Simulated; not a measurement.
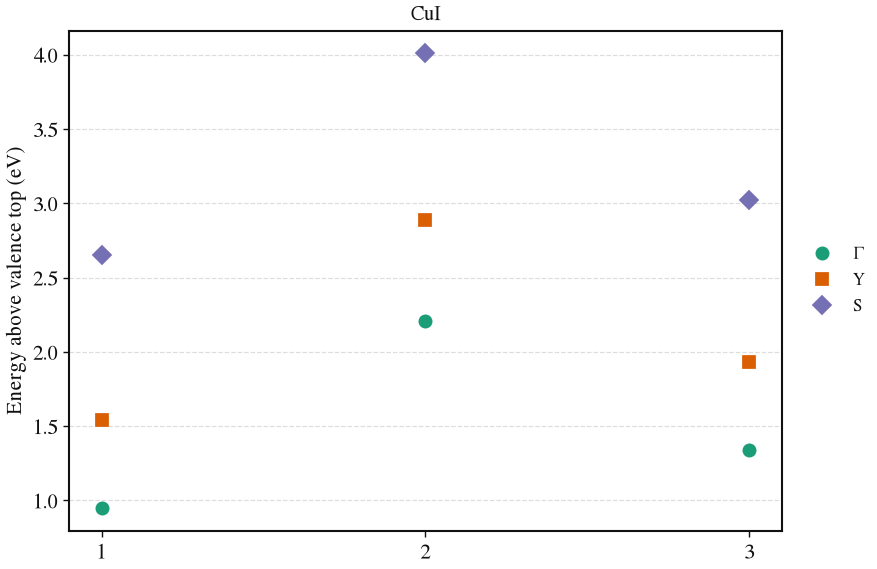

Lowest conduction level at each named k point, counted from the valence-band top at Γ, by several methods on one cell of CuI, space group Cmcm (No. 63), 4 atoms in the primitive cell, relaxed with r2SCAN+rVV10, then under +1.92 % epitaxial xy strain; a = 5.12 Å, b = 5.12 Å, c = 4.30 Å, α = 90.00°, β = 90.00°, γ = 91.44°. All runs are without spin-orbit coupling and carry no moments. Points keep the names that they have in the unstrained cell. The names follow the standardised cell of this lattice; in reduced coordinates of the cell that was run, Y is (−0.5, 0.5, 0) and S is (0, 0.5, 0).

Question: Which column is which method? They are r2SCAN, PBE and HSE06.

Answer: 1 is PBE; 2 is HSE06; 3 is r2SCAN.

| method | program | Γ (eV) | Y (eV) | S (eV) |
| --- | --- | --- | --- | --- |
| PBE | unnamed code | 0.95 | 1.54 | 2.65 |
| r2SCAN | unnamed code | 1.34 | 1.93 | 3.02 |
| HSE06 | unnamed code | 2.21 | 2.89 | 4.01 |

Question: Does HSE06 shift these levels rigidly from PBE?

Answer: The shifts are +1.26 eV at Γ, +1.35 eV at Y and +1.36 eV at S, and at points that aren't plotted +1.35 eV (Z) and +1.42 eV (T): over the named points that both runs hold, a spread of 0.16 eV on a mean of 1.35 eV, so one shift describes them well.

Settings. PBE: built-in PAW set, 6×6×6 k mesh, 420 eV cutoff, Fermi-Dirac smearing of 0.02 eV. r2SCAN: built-in PAW set, 6×6×6 k mesh, 500 eV cutoff, fixed occupations. HSE06: built-in PAW set, 4×4×4 k mesh, 420 eV cutoff, fixed occupations.

Spin-orbit coupling is left out, which matters for I. The usual form of CuI is zincblende. LDA, GGA and most meta-GGA functionals understate gaps. r2SCAN and HSE06: the PAW data sets were made with another functional. HSE06: the k mesh is thin for exact exchange. The names follow the standardised cell of this lattice; in reduced coordinates of the cell that was run, Z is (0, 0, 0.5) and T is (−0.5, 0.5, 0.5).

Wall time of the runs with 4 atoms in the input: PBE single point, 8.8 s; r2SCAN single point, 19 s; HSE06 single point, 3 min. They ran on 4 threads of Arm Neoverse N1. Launch command: `dft run input.yaml --threads 4 --pin off --max-ram 4608MiB --backend cpu --events-out ev --progress --plain --runs-dir out`. The times give a sense of scale, and aren't a controlled comparison. The hosts were shared, so the times are rough. The program was a development build.
